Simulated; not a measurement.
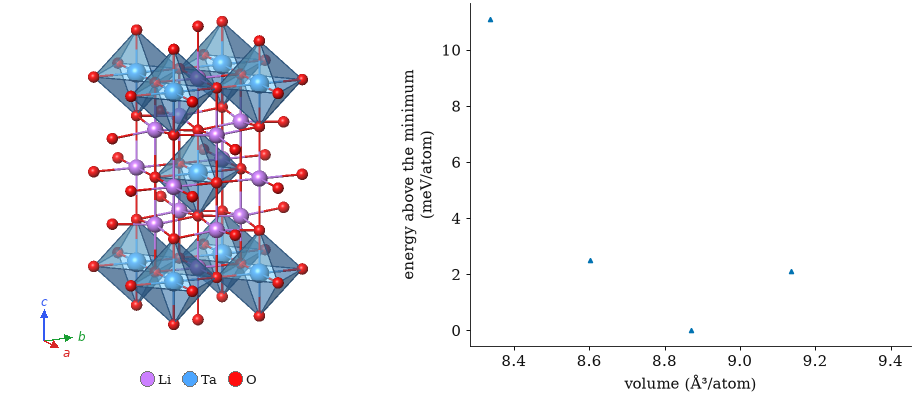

The plot gives the computed energy above the minimum against volume for Li₃TaO₄, space group I4/mmm (No. 139). The conventional cell is drawn beside the plot.

The given structure:
```
Li Ta O
1.0
    -2.04226    2.04226    4.25296
     2.04226   -2.04226    4.25296
     2.04226    2.04226   -4.25296
Li Ta O
3 1 4
Direct
  0.50000 0.50000 0.00000
  0.25000 0.75000 0.50000
  0.75000 0.25000 0.50000
  0.00000 0.00000 0.00000
  0.00000 0.50000 0.50000
  0.77426 0.77426 0.00000
  0.50000 0.00000 0.50000
  0.22574 0.22574 0.00000
```

How it was computed, with an electronic-structure code: third-order Birch-Murnaghan fit to density functional energies at scaled volumes of the given relaxed cell, shape and atoms relaxed at each volume (as far as symmetry leaves them free); energies count from the fitted minimum; plane waves with PAW datasets, Γ-centred k mesh. Level: PBEsol, no spin polarisation.

```csv
setting,value
wave cutoff,420 eV
k mesh,10×10×10
occupations,Gaussian
smearing width,0.02 eV
```

The point at volume 9.401 Å³/atom is left out of the plot. What does the calculation give there?

```json
{"volume (Å³/atom)": "9.401", "energy above the minimum (meV/atom)": "7.3"}
```

Note: pressure derivative unusual.

Wall times with 8 atoms in the input, where recorded: PBEsol fixed-volume relaxation (4 runs), 15 to 25 s each on 2 threads of Intel Xeon 6975P-C (Granite Rapids); PBEsol cell relaxation, 58 s on 2 threads of Arm Neoverse V2. This isn't a like-for-like benchmark. The hosts were shared, so the times are rough. The program was a development build.
